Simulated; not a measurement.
**A series of single points on TiSi**

System: TiSi (Cmmm, 2 atoms in the cell).
Method: Kohn-Sham DFT of a periodic cell, PBE0, built-in PAW, no spin polarisation.

The 5 runs differ only in the geometry, by an even scaling of the cell at fixed fractional positions. The structure derives from a Materials Project entry.

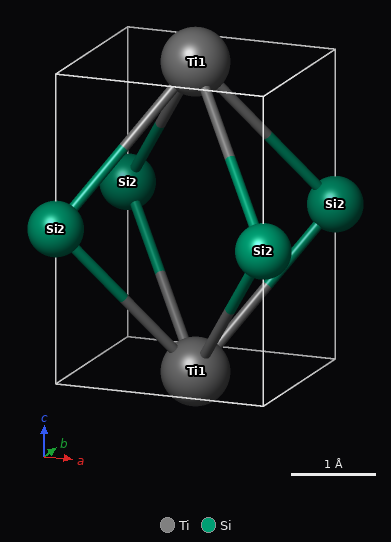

Figure 1. The structure of run 3 (ball-and-stick view of the cell of the calculation, seen slightly off an axis; atoms are numbered from 1 in the order of the input).

## Input of run 3
```yaml
crystal:
  lattice:
    - [1.8039885186, -2.1034113302, 0.0]
    - [1.8039885186, 2.1034113302, 0.0]
    - [0.0, 0.0, 3.7784034724]
  atoms:
    - { symbol: Ti, position: [0.5, 0.5, 0.0] }
    - { symbol: Si, position: [0.0, 0.0, 0.5] }
hamiltonian:
  xc: pbe0
  pseudopotentials: { kind: paw }
kpoints:
  mp_grid: { grid: [6, 6, 4] }
scf:
  occupations: { method: fermi_dirac, width: 0.05 }
output:
  forces: true
  stress: true
  eigenvalues: true
```

Command:
```bash
dft run input.yaml --threads 2 --pin off --max-ram 5632MiB --backend cpu --events-out ev --progress --plain --runs-dir out
```

Run 2 differs from it as follows:
```diff
-    - [1.8039885186, -2.1034113302, 0.0]
-    - [1.8039885186, 2.1034113302, 0.0]
-    - [0.0, 0.0, 3.7784034724]
+    - [1.7916320451, -2.0890039511, 0.0]
+    - [1.7916320451, 2.0890039511, 0.0]
+    - [0.0, 0.0, 3.7525231843]
```

## Results, with one run withheld

| run | volume per atom (Å³) | free energy per atom, from the lowest run given (meV) | pressure (GPa) |
| --- | --- | --- | --- |
| 1 | 13.752 | 12.91 | 7.09 |
| 2 | 14.045 | ? | ? |
| 3 | 14.337 | 0.00 | 0.22 |
| 4 | 14.630 | 2.34 | −2.72 |
| 5 | 15.508 | 37.98 | −9.92 |

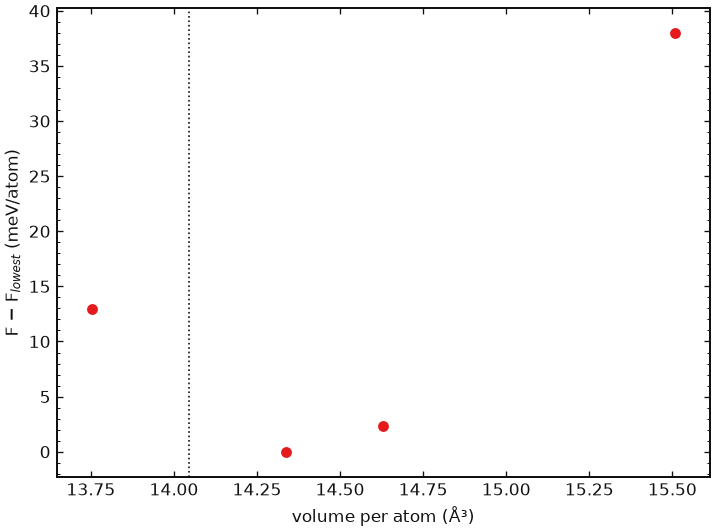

Figure 2. Free energy per atom of the runs given; the dotted line marks run 2.

Fit the runs given and predict run 2.

A quadratic polynomial in V^(−2/3) (the Birch–Murnaghan form), fitted to the 4 runs given, misses them by at most 0.01 meV per atom. With x = V^(−2/3) − 0.16791 Å⁻², it reads F = 0.98214 − 1446.2 x + 5.2916e+05 x² (meV per atom). At run 2 it gives 3.32 meV per atom, and the run itself gives 3.32. The slope of the fit gives a pressure −dF/dV of 3.47 GPa there, and the run prints 3.48 GPa. The fit has its minimum at 14.358 Å³ per atom, where V d²F/dV² gives 150 GPa. Cell shape and fractional positions are held, so this is the stiffness under even scaling; the relaxed bulk modulus wasn't computed.

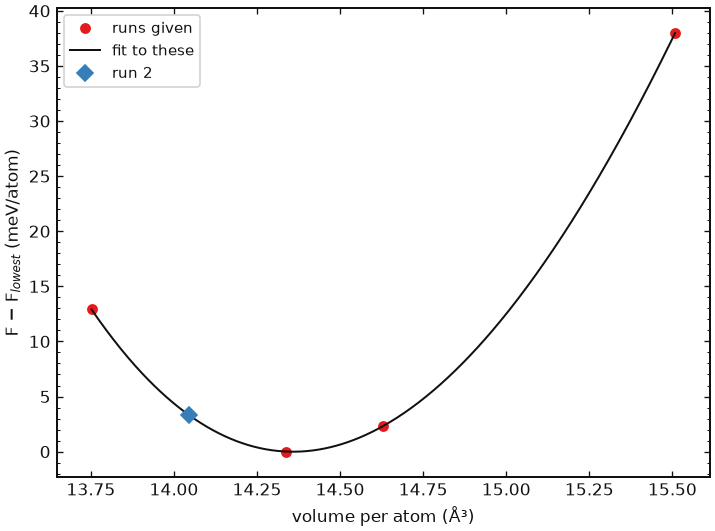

Figure 3. The fit and the withheld run.

## Output, shortened to warnings, some set-up lines, iterations and results (run 2)
```
Warning: output.stress: scf.convergence.dr2_threshold = 1e-7 eV (the SCF's general default) is looser than the 2e-10 eV advised for a printed stress (1e-10 eV for each atom of the cell: 2). What an SCF threshold leaves in a stress goes as its square root, and in the free energy as the threshold itself, and one threshold admits the most on a small cell: of the crystals measured, under no hybrid …
Warning: output.stress: scf.exx.energy_threshold = 1e-6 eV is looser than the 2e-8 eV advised for a stress under a hybrid functional (1e-8 eV for each atom of the cell: 2). Every SCF of the exchange loop can meet its threshold on dr2 while the loop round them stops early: no threshold on dr2 bounds what that leaves in the stress. Set scf.exx.energy_threshold to 2e-8 eV or tighter. The threshold …
Basis set: ecut = 420 eV, 559 PW (Γ), exchange–correlation on 40×40×54 points (8 copies of the dense FFT grid, shifted against one another)
Symmetry: 8 space group operations
k-points: 39 of 144
Initial density: superposition of atomic densities (neutral atoms: chi_scale 0, normalization atom), corrected by the library's trained network
[...]
SCF iter   1: F=—  HF=-3136.517804 eV  |F-HF|=—  |Δ(HF+E_count)|=         —  Δρ=3.83e-3  dr2=3.04e-3  ethr=1.77e-3  ⟨swp⟩=5.1  Hψ=1937  notcnv=0
SCF iter   2: F=—  HF=-3136.517674 eV  |F-HF|=—  |Δ(HF+E_count)|=   1.30e-4  Δρ=2.23e-3  dr2=1.35e-3  ethr=1.90e-5  ⟨swp⟩=3.1  Hψ=951  notcnv=0  defer=3
SCF iter   3: F=—  HF=-3136.517500 eV  |F-HF|=—  |Δ(HF+E_count)|=   1.74e-4  Δρ=2.40e-4  dr2=1.27e-5  ethr=4.48e-8  ⟨swp⟩=4.8  Hψ=2153  notcnv=0  defer=1
SCF iter   4: F=—  HF=-3136.517498 eV  |F-HF|=—  |Δ(HF+E_count)|=   1.22e-6  Δρ=4.94e-5  dr2=8.19e-7  ethr=2.18e-8  ⟨swp⟩=4.5  Hψ=1189  notcnv=0  defer=1
SCF iter   5: F=—  HF=-3136.517498 eV  |F-HF|=—  |Δ(HF+E_count)|=   1.61e-9  Δρ=1.38e-5  dr2=3.45e-8  ethr=1.41e-9  ⟨swp⟩=3.6  Hψ=994  notcnv=0  defer=1
[... 24 lines ...]
SCF 4 stopped early in 8 iterations: F = -3136.803335 eV  dr2 = 1.69e-7
SCF iter   1: F=—  HF=-3136.803348 eV  |F-HF|=—  |Δ(HF+E_count)|=         —  Δρ=2.44e-5  dr2=2.70e-7  ethr=1.88e-8  ⟨swp⟩=3.8  Hψ=1068  notcnv=0
SCF iter   2: F=—  HF=-3136.803348 eV  |F-HF|=—  |Δ(HF+E_count)|=   3.12e-8  Δρ=9.84e-6  dr2=3.35e-8  ethr=4.32e-10  ⟨swp⟩=4.1  Hψ=1196  notcnv=0
SCF iter   3: F=-3136.803348 eV  HF=-3136.803348 eV  |F-HF|=2.47e-9  |Δ(HF+E_count)|=   9.09e-9  Δρ=4.96e-6  dr2=3.78e-9  ethr=4.58e-11  ⟨swp⟩=3.6  Hψ=1092  notcnv=0  defer=1
SCF 5 converged in 3 iterations: F = -3136.803348 eV  dr2 = 3.78e-9
  Residual-converged pass: ⟨swp⟩=2.9  Hψ=844  notcnv=0  max |occ|·‖R‖ = 2.4e-6 eV (tolerance 2.4e-6 eV)  dr2=3.73e-9  dr2_onsite=9.63e-10  max |Δocc| = 2.3e-13
hybrid outer 4: dexx = +6.832e-8 eV, tail = 1.05e-8 eV, Δε = 1.74e-3 eV (about 4.51e-4 eV left of the loop's levels)
hybrid SCF converged: 4 outer / 22 inner (+7 warm-up), last move |dexx| = 6.83e-8 eV, tail = 1.05e-8 eV
Stability not checked: this state was not tested for a lower state beside it, because the functional holds exact exchange (a hybrid, or Hartree-Fock), whose exchange loop this test does not read (fock_operator; see scf.lower_state_search)
Free energy (F): -3136.803348 eV
Frozen-core exchange: fock
Harris-Foulkes:  -3136.803348 eV  (|F-HF|=2.47e-9)
Internal energy: -3136.802366 eV  (E = F + TS)
E sigma→0 (E₀):  -3136.802857 eV
Entropy (-TS):   -0.000982 eV (-0.491 meV/atom)
Fermi energy:    14.133676 eV
--- Per-component energies (eV) ---
  E_band       = -158.069612
  E_kinetic    = 318.626395
  E_local      = -929.045580  (includes V_loc(G=0)·N_el)
  E_nonlocal   = 31.053159
  E_hartree    = 401.168923
  E_xc         = -120.795056
  E_vxc        = -134.121970  (∫ρ·V_xc dr)
  E_exx        = -51.985151  (= α·E_x^exact, valence–valence)
  E_paw        = -1543.273326  (= ΣΔE_a)
  E_vpaw       = -142.947798  (= ΣTr[D̂ρ^β])
  E_aug_tail   = 0.000130  (compensation charges beyond the density's cutoff)
  E_ewald      = -1242.327728
  E_core_change = -0.224131  (= ΣΔE_core)
  E_smearing   = -0.000982  (= −TS)
  E_closure    = -0.000000  (closes the sum)
  Σ components = -3136.803348   (vs F -3136.803348, Δ=0.00e0)
--- Forces (eV/Å), atoms counted from 1 ---
  atom   1  Ti     0.00000000     0.00000000    -0.00000000
  atom   2  Si    -0.00000000     0.00000000     0.00000000
  max |Σ_I F_I| component: 1.22e-29 eV/Å
--- Stress (GPa, compression-positive) ---
        3.352083      -0.000000       0.000000
       -0.000000       2.500353      -0.000000
        0.000000      -0.000000       4.574290
  P = ⅓ Tr σ = 3.4756 GPa (34.756 kbar)
```

Warnings of the run: the exchange loop's threshold is looser than advised for the stress; the SCF threshold is looser than advised for the printed stress.

Time and hardware: 5 timed runs behind this (PBE0 single point; inputs of 2 atoms) took 11 to 13 s of wall time each (median 12 s), on 2 threads of Intel Xeon 6975P-C (Granite Rapids). The hosts were shared, and the program was a development build.
